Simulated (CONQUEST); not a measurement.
System: Al₂Os, space group I4/mmm (No. 139).

Starting cell:
```cif
data_structure
_symmetry_space_group_name_H-M 'P 1'
_symmetry_Int_Tables_number 1
_cell_length_a 3.1553
_cell_length_b 3.1553
_cell_length_c 8.3025
_cell_angle_alpha 90.000
_cell_angle_beta 90.000
_cell_angle_gamma 90.000
_cell_volume 82.66
loop_
_atom_site_label
_atom_site_type_symbol
_atom_site_fract_x
_atom_site_fract_y
_atom_site_fract_z
_atom_site_occupancy
Os1 Os 0.00000 0.00000 0.00000 1
Os2 Os 0.50000 0.50000 0.50000 1
Al1 Al 0.00000 0.00000 0.66133 1
Al2 Al 0.50000 0.50000 0.16133 1
Al3 Al 0.00000 0.00000 0.33867 1
Al4 Al 0.50000 0.50000 0.83867 1
```

How it was computed, with CONQUEST 1.3: DFT in numerical atomic orbitals with pseudopotentials, no spin polarisation; energies at scaled volumes of the given cell, shape and fractions fixed, counted from the fit's minimum, third-order Birch-Murnaghan fit. Level: PBE.

k mesh 8×8×4; occupations Fermi–Dirac; smearing width 0.05 eV; potentials PseudoDojo NC PBE; program settings basis DZP, grid points 32,32,80.

Predict the energy and pressure against volume. The volume takes the values 12.95, 13.23, 13.50, 13.78, 14.05, 14.33, 14.60 Å³/atom.

A third-order Birch–Murnaghan fit gives V0 = 14.17 Å³/atom, B0 = 182 GPa and B′ = 4.9. The energy is 71.21 meV/atom at volume 12.95 Å³/atom and 7.06 meV/atom at 14.60 Å³/atom; the lowest computed point is at volume 14.05 Å³/atom (0.61 meV/atom). The pressure falls from 20.53 GPa at volume 12.95 Å³/atom to −5.03 GPa at 14.60 Å³/atom, and changes sign near 14.16 Å³/atom.

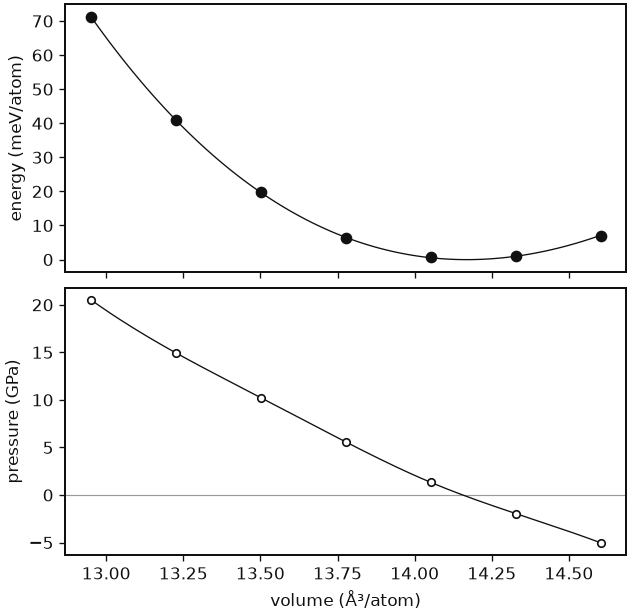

Keep in mind: the atomic fractions, and in a volume scan the shape, are frozen while scaling, which makes layered, chain and framework solids too stiff.

The PBE equation of state behind this took 30 min (wall time) on one thread of Intel Xeon Platinum 8175M (Skylake/Cascade Lake). The host was shared with other jobs, which can slow a run.
